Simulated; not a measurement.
Consider ZnO.

The calculation's input:

```
crystal:
  lattice:
    - [0.0, 2.1337570811, 2.1337570811]
    - [2.1337570811, 0.0, 2.1337570811]
    - [2.1337570811, 2.1337570811, 0.0]
  atoms:
    - { symbol: Zn, position: [0.0, 0.0, 0.0] }
    - { symbol: O, position: [0.5, 0.5, 0.5] }
basis:
  ecutwfc: 500
kpoints:
  mp_grid: { grid: [12, 12, 12] }
  band_path:
    path:
      - [[0.0, 0.0, 0.0], [0.5, 0.0, 0.5], [0.625, 0.25, 0.625]]
      - [[0.375, 0.375, 0.75], [0.0, 0.0, 0.0], [0.5, 0.5, 0.5], [0.5, 0.25, 0.75], [0.5, 0.0, 0.5]]
    npoints: 14
hamiltonian:
  xc: r2scan
scf:
  occupations: { method: gaussian, width: 0.02 }
  n_extra_bands: 6
output:
  forces: true
  stress: true
  eigenvalues: true
  populations: true
  dos: { projected: true, de: 0.02, nscf_kmesh: { grid: [18, 18, 18] } }
  bader: true
  write_density: true
  write_potential: true
  elf: true
  volumetric_format: npy
```

Command:

```sh
dft run input.yaml --threads 1 --pin off --max-ram 2560MiB --backend cpu --events-out ev --progress --plain --runs-dir out
```

Below, planes, directions and counts refer to the conventional cell (a = 4.27 Å, b = 4.27 Å, c = 4.27 Å, α = 90.00°, β = 90.00°, γ = 90.00°).

Space group Fm-3m; a cell that goes back to a database of computed crystals (as listed there, or changed since), not necessarily the ambient phase.

Level of theory: DFT r2SCAN, scalar-relativistic, plane waves, PAW.

**Predict the valence pseudo-density and electron localisation function between the atoms.**

Zn–O (2.13 Å): ρ at the midpoint is about 0.41 e/Å³; the ELF peaks at about 0.80 in the valence shell of O, 0.6 Å from its nucleus, and is about 0.15 at the midpoint (no shared electron pair shows on this line).
Bader's partition of the density gives Zn +1.34 and O −1.34 e.

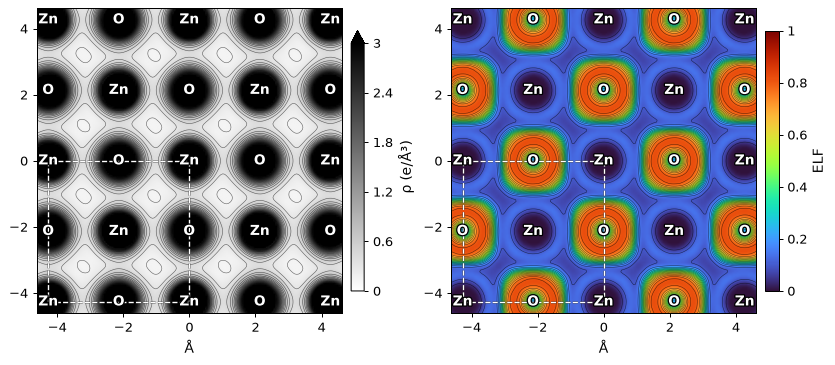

Computed valence pseudo-density and electron localisation function on the (100) plane of the conventional cell, in this order. 

Core electrons are frozen (PAW), and the valence fields are smoothed inside the atomic spheres.

Time and hardware: the r2SCAN single point behind this (2 atoms in its input) took 12 s of wall time on one thread of AMD EPYC 9R45 (Zen 5). The host was shared with other jobs. The program was a development build.
